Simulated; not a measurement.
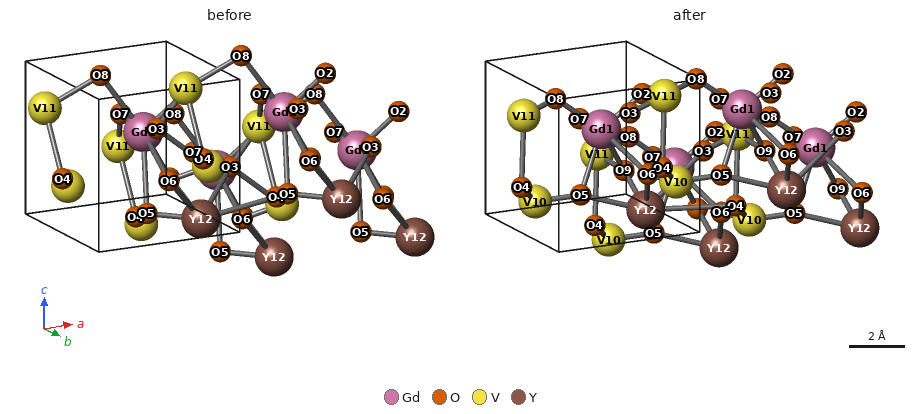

The structure of an amorphous cell of composition GdYV2O8 (coarse preliminary run) before (left) and after (right) a relaxation, at one scale.

The picture is a ball-and-stick view of the cell of the calculation, repeated 2 × 2 × 1 with one cell outlined, seen from a free direction.

The calculation used DFT PBEsol, scalar-relativistic, plane waves, PAW.

Input
```yaml
crystal:
  lattice:
    - [5.8012742708, 0.0, 0.0]
    - [0.0, 5.8012742708, 0.0]
    - [0.0, 0.0, 5.8012742708]
  atoms:
    - { symbol: Gd, position: [0.5286719073, 0.5901570265, 0.615427897], spin: 7.49 }
    - { symbol: O, position: [0.8272876434, 0.5834348236, 0.8284280089] }
    - { symbol: O, position: [0.8755288138, 0.1122175396, 0.4732694907] }
    - { symbol: O, position: [0.1953763806, 0.1298311821, 0.2381697843] }
    - { symbol: O, position: [0.5118187795, 0.6740425759, 0.1047396812] }
    - { symbol: O, position: [0.8098847717, 0.4026066644, 0.214040342] }
    - { symbol: O, position: [0.2352834367, 0.8455092865, 0.8356324564] }
    - { symbol: O, position: [0.4179329631, 0.2208329158, 0.9073951726] }
    - { symbol: O, position: [0.523771105, 0.9578025142, 0.4066114254] }
    - { symbol: V, position: [0.0472181996, 0.4894200016, 0.2986019514] }
    - { symbol: V, position: [0.0968766205, 0.0782625273, 0.6994469282] }
    - { symbol: "Y", position: [0.8087563323, 0.8394947429, 0.0724497172] }
basis:
  ecutwfc: 420
kpoints:
  mp_grid: { grid: [1, 1, 1] }
hamiltonian:
  xc: pbesol
scf:
  occupations: { method: gaussian, width: 0.1 }
  lower_state_search: "off"
  convergence: { dr2_threshold: 0.0001 }
output:
  forces: true
  stress: false
  eigenvalues: true
  populations: true
  hubbard: { sites: [{ species: Gd, l: f }] }
magnetization:
  spin_polarized: true
relax:
  adjacent_minimum: "off"
  f_tol: 0.3
  max_steps: 10
```

Run as
```bash
dft run input.yaml --threads 8 --pin off --max-ram 14336MiB --backend cpu --events-out ev --progress --plain --runs-dir out
```

What changed between the two?

Answer. The relaxation stopped without meeting its thresholds, so the last structure isn't shown to be converged. It used up its limit of 10 steps. Over 9 geometry steps the energy falls by 1657 meV per atom. Largest force component: 4.4 eV/Å at the start, 1.2 eV/Å at the end. O5 moves most: 1.18 Å along [−3 −2 3]. Largest moves by element: O 1.18 Å, V 1.04 Å, Y 0.80 Å, Gd 0.12 Å. The cell stays as it was. Near-neighbour distances that change, for instance: V11–Y12 3.065 → 4.587 Å, O5–V10 3.111 → 1.697 Å, O9–V11 3.083 → 1.808 Å, O7–Y12 2.830 → 3.856 Å. New near contacts form, among them: O5–V10 (3.11 → 1.70 Å), O9–V11 (3.08 → 1.81 Å). Near contacts open, among them: O7–Y12 (2.83 → 3.86 Å). Bond angles that change, for instance: Gd1–O6–V10 96.8° → 153.5°, V10–O6–Y12 77.9° → 125.6°, O3–V11–O8 150.7° → 107.2°.

Limits of the set-up: the periodic images lie only 5.8 Å apart, so the values are limited by the cell's size.

The PBEsol relaxation behind this (12 atoms in its input) lasted 16 s of wall time on 8 threads of Arm Neoverse V1, with a peak memory of 0.5 GiB. The host was shared, and the program was a development build.
